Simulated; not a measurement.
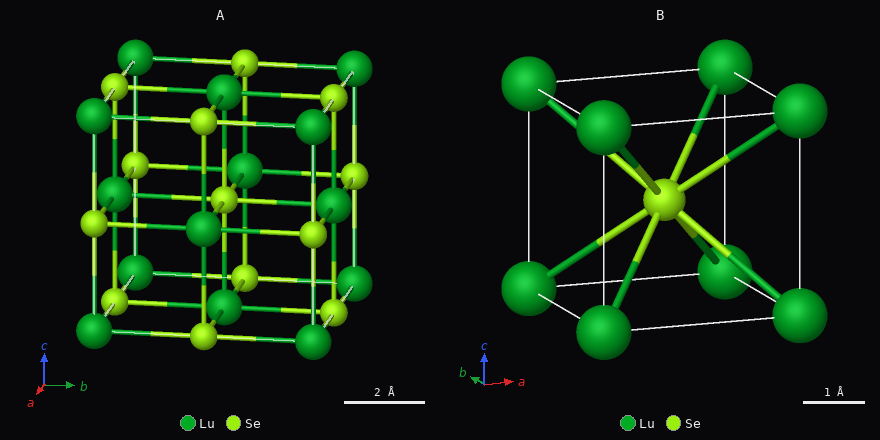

Two structures of LuSe, each relaxed to rest (conventional cells in solid outline, small ones repeated, not to one scale). Method: DFT PBE, scalar-relativistic, plane waves, PAW, without spin polarisation.

Which structures are these?

A: rock salt (NaCl type), Fm-3m. B: caesium chloride (CsCl, B2) type, Pm-3m.

Which form lies lower?

A is lower, by 235 meV/atom at this level of theory (energies at zero smearing). Volumes: A 22.4, B 21.2 Å³/atom.

One or both may be structure types tried for this composition rather than known phases.

Run times: of two timed runs behind this (inputs of 2 atoms), the shorter took 12 s of wall time and the longer 82 s, on 1 to 2 threads of Arm Neoverse V1. The hosts were shared with other jobs. The program was a development build.
